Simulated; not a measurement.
A series of calculations on CdSe

## 1. Scan

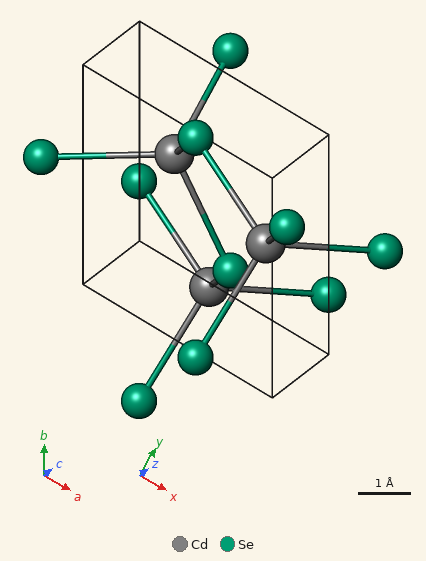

A scan of a crystal of CdSe (P6_3mc): the cell is strained in shear in the xy plane, with the atoms kept at their fractional coordinates. x, y and z are the Cartesian axes of the input. The picture shows the reference cell. The picture is a ball-and-stick view of the cell of the calculation, seen along the c axis, with a slight tilt.

Method: DFT PBE, scalar-relativistic, plane waves, PAW. Settings: plane-wave cutoff 420 eV; k-point mesh 6 × 6 × 4; occupations gaussian; smearing width 0.05 eV; no spin polarisation. Energies (free energies at the smearing named) are counted from the cell as listed in its source, which wasn't relaxed.

```
CELL_PARAMETERS angstrom
4.29850 0.00000 0.00000
-2.14925 3.72261 0.00000
0.00000 0.00000 7.01520
ATOMIC_POSITIONS crystal
Cd 0.66667 0.33333 0.00000
Cd 0.33333 0.66667 0.50000
Se 0.66667 0.33333 0.37500
Se 0.33333 0.66667 0.87500
```

**Predict the energy profile (the strain: −0.040, −0.030, −0.020, −0.010, 0.000, 0.005, 0.010, 0.015, 0.020, 0.025, 0.030, 0.035, 0.040).**

```tsv
engineering shear strain	E − E(ref) (meV/atom)
−0.040	5.18
−0.030	2.91
−0.020	1.29
−0.010	0.33
0.000	0.00
0.005	0.08
0.010	0.33
0.015	0.73
0.020	1.29
0.025	2.02
0.030	2.91
0.035	3.96
0.040	5.18
```

Points that are alike by symmetry were computed once.

Of the computed points the lowest is at the strain 0.00, 0.00 meV/atom. The end points stand at 5.18 meV/atom (−0.04) and 5.18 meV/atom (0.04). The unrelaxed reference is under a pressure of 3.0 GPa. The distortion takes the space group from P6_3mc to P2_1. At the strain −0.04 the cell of the drawing goes a 4.298 → 4.299 Å, b 4.298 → 4.373 Å, γ 120.0° → 121.7°.

## 2. Scan

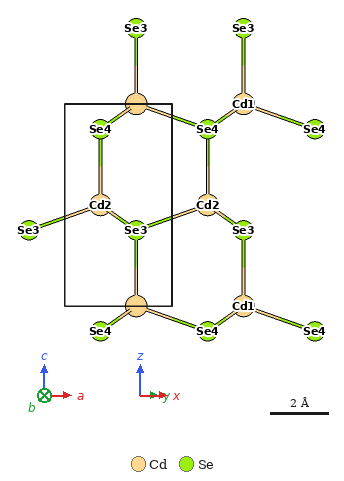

A scan of solid CdSe (P6_3mc): the cell is strained equally along x and y and separately along z, with the atoms kept at their fractional coordinates. x, y and z are the Cartesian axes of the input. The picture shows the reference cell. Style: ball-and-stick. Shown: the cell of the calculation, repeated 2 × 2 × 1 with one cell outlined, along the b axis.

Method: DFT r2SCAN, scalar-relativistic, plane waves, PAW. Set-up: plane-wave cutoff 500 eV; k-point mesh 6 × 6 × 4; occupations gaussian; smearing width 0.05 eV; no spin polarisation. Energies (free energies at the smearing named) are counted from the cell as listed in its source, which wasn't relaxed.

Input
```yaml
crystal:
  lattice:
    - [4.2984999142, 0.0, 0.0]
    - [-2.1492499571, 3.7226101239, 0.0]
    - [0.0, 0.0, 7.0152]
  atoms:
    - { symbol: Cd, position: [0.6666666667, 0.3333333333, 0.0] }
    - { symbol: Cd, position: [0.3333333333, 0.6666666667, 0.5] }
    - { symbol: Se, position: [0.6666666667, 0.3333333333, 0.375] }
    - { symbol: Se, position: [0.3333333333, 0.6666666667, 0.875] }
basis:
  ecutwfc: 500
kpoints:
  mp_grid: { grid: [6, 6, 4] }
hamiltonian:
  xc: r2scan
scf:
  occupations: { method: gaussian, width: 0.05 }
output:
  forces: true
  stress: true
  eigenvalues: true
  write_density: true
  write_potential: true
  elf: true
  volumetric_format: npy
```

Run as
```bash
dft run input.yaml --threads 1 --pin off --max-ram 2560MiB --backend cpu --events-out ev --progress --plain --runs-dir out
```

Give the energy at each point on a grid with rows −0.050, −0.025, 0.000, 0.025, 0.050 and columns −0.050, −0.025, 0.000, 0.025, 0.050 (strain along x and y; strain along z).

Answer. Rows: strain along x and y; columns: strain along z; values in meV/atom.

|  | −0.050 | −0.025 | 0.000 | 0.025 | 0.050 |
| --- | --- | --- | --- | --- | --- |
| −0.050 | 175.7 | 129.7 | 102.4 | 89.6 | 88.0 |
| −0.025 | 90.0 | 51.1 | 30.6 | 24.2 | 28.7 |
| 0.000 | 47.3 | 14.7 | 0.0 | −0.9 | 8.9 |
| 0.025 | 38.1 | 11.1 | 1.6 | 5.6 | 19.8 |
| 0.050 | 55.0 | 33.0 | 28.1 | 36.4 | 54.7 |

In pairs of (strain along x and y; strain along z): the lowest computed point lies at (0.000, 0.025) (−0.9 meV/atom), the highest at (−0.050, −0.050) (175.7 meV/atom). The valley is tilted: raising the in-plane strain is made harder by raising the strain along z. Over the ranges scanned the energy rises more along the first axis, the in-plane strain. The pressure runs from −4.6 GPa at (0.050, 0.050) to 14.2 GPa at (−0.050, −0.050).

## 3. Energy map

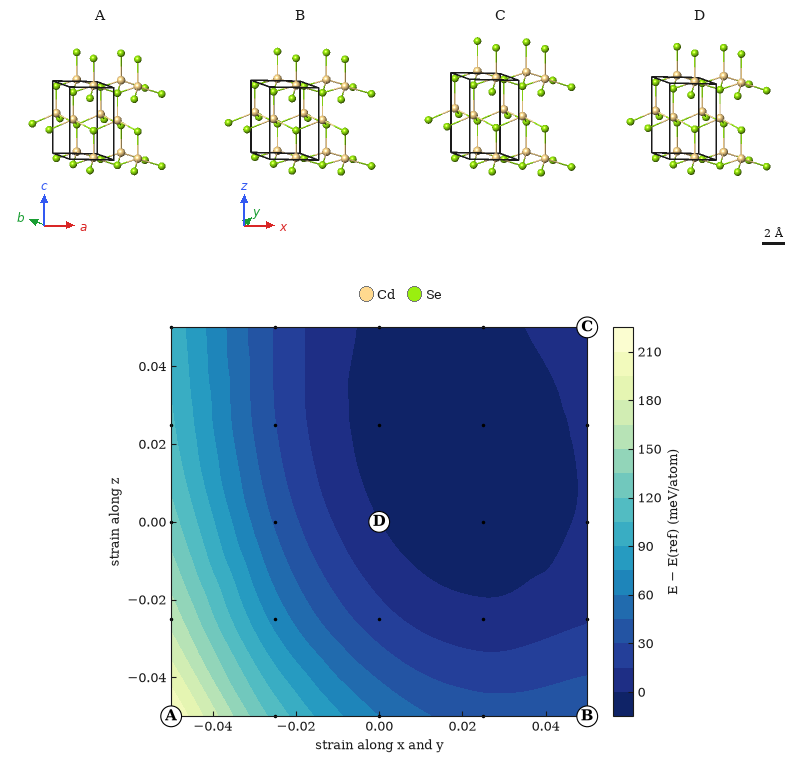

A scan of solid CdSe (P6_3mc): the cell is strained equally along x and y and separately along z, with the atoms kept at their fractional coordinates. x, y and z are the Cartesian axes of the input. The map is interpolated between the computed points (dots). The lettered frames are marked on it. Style: ball-and-stick. Shown: the cell of the calculation, repeated 2 × 2 × 1 with one cell outlined, slightly off an axis.

Theory: DFT PBE, scalar-relativistic, plane waves, PAW. Settings: plane-wave cutoff 420 eV; k-point mesh 6 × 6 × 4; occupations gaussian; smearing width 0.05 eV; no spin polarisation. Energies (free energies at the smearing named) are counted from the cell as listed in its source, which wasn't relaxed.

Q: What does the map show?

A: In pairs of (strain along x and y; strain along z): the lowest computed point lies at (0.025, 0.025) (−14.0 meV/atom), the highest at (−0.050, −0.050) (211.3 meV/atom). The valley is tilted: raising the in-plane strain is made harder by raising the strain along z. Over the ranges scanned the energy rises more along the first axis, the in-plane strain. The pressure runs from −3.2 GPa at (0.050, 0.050) to 15.5 GPa at (−0.050, −0.050). The frames lie at A (−0.050, −0.050): 211.3 meV/atom, B (0.050, −0.050): 42.6 meV/atom, C (0.050, 0.050): 14.5 meV/atom, D (0.000, 0.000): 0.0 meV/atom.

Wall-clock times with 4 atoms in the input, where recorded: PBE single point (32 runs), 5.7 to 26 s each; r2SCAN single point (25 runs), 20 to 32 s each. They ran on one thread of Arm Neoverse V1 or Arm Neoverse V2. This isn't a like-for-like benchmark. The hosts were shared, and the program was a development build.
